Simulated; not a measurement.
# TaP: what the fields show

```
Ta P
1.0
     3.33681    0.00000    0.00000
     0.00000    3.33681    0.00000
     0.00000    0.00000   11.40928
Ta P
4 4
Direct
  0.00000 0.00000 0.49949
  0.50000 0.50000 0.99949
  0.50000 0.00000 0.24949
  0.00000 0.50000 0.74949
  0.50000 0.50000 0.41652
  0.00000 0.00000 0.91652
  0.00000 0.50000 0.16652
  0.50000 0.00000 0.66652
```

Space group I4₁md; a cell that goes back to a database of computed crystals (as listed there, or changed since), not necessarily the ambient phase.

The calculation used Kohn-Sham DFT of a periodic cell, PBE, built-in PAW.

The density is the valence pseudo-density of a PAW calculation; it isn't the true density close to the nuclei.

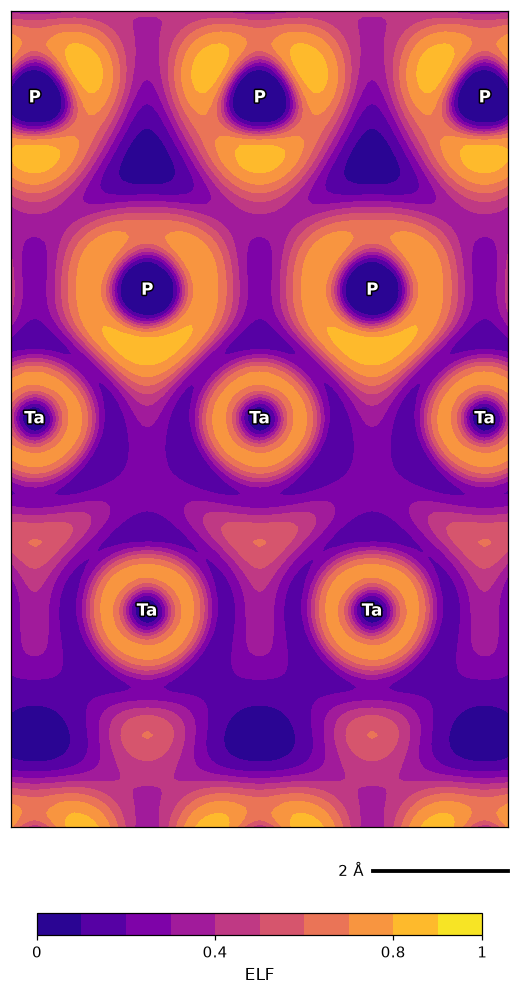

Figure 1. Electron localisation function on the (010) plane of the conventional cell.

Question: Describe what can be read from this map.

Answer:
- Atoms in the plane: Ta and P.
- Ta–P (2.53 Å): the ELF peaks at about 0.80 in the valence shell of P, 0.9 Å from its nucleus, and is about 0.40 at the midpoint.
- The features right at Ta lie inside the PAW spheres, where the map follows smoothed inner orbitals and isn't to be read closely.

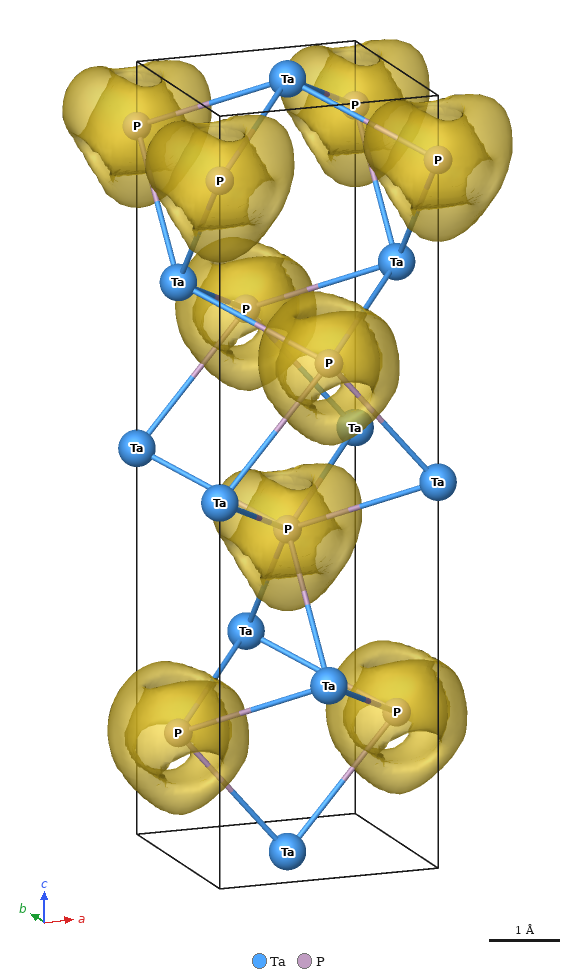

Figure 2. Isosurface of the electron localisation function at 0.75 (yellow), seen at an oblique angle. Only the valence region is drawn (cores and ρ < 0.01 e/Å³ removed). Sticks mark near contacts.

Question: What do the ELF domains correspond to?

Answer: At this value the surface marks out four regions wrapped around P (the valence shell of each), counted in one cell of 8 atoms. Regions shared between cells count once.

Question: Does the calculation make it a metal, or give it a gap?

Answer: It is metallic or semimetallic at this level of theory: no gap opens.

Timing: the PBE cell relaxation behind this (4 atoms in its input) took 59 s of wall time on 2 threads of Arm Neoverse V1, with a peak memory of 0.5 GiB. Command: `dft run input.yaml --threads 2 --pin off --max-ram 5632MiB --backend cpu --events-out ev --progress --plain --runs-dir out`. The host was shared with other jobs. The program was a development build.
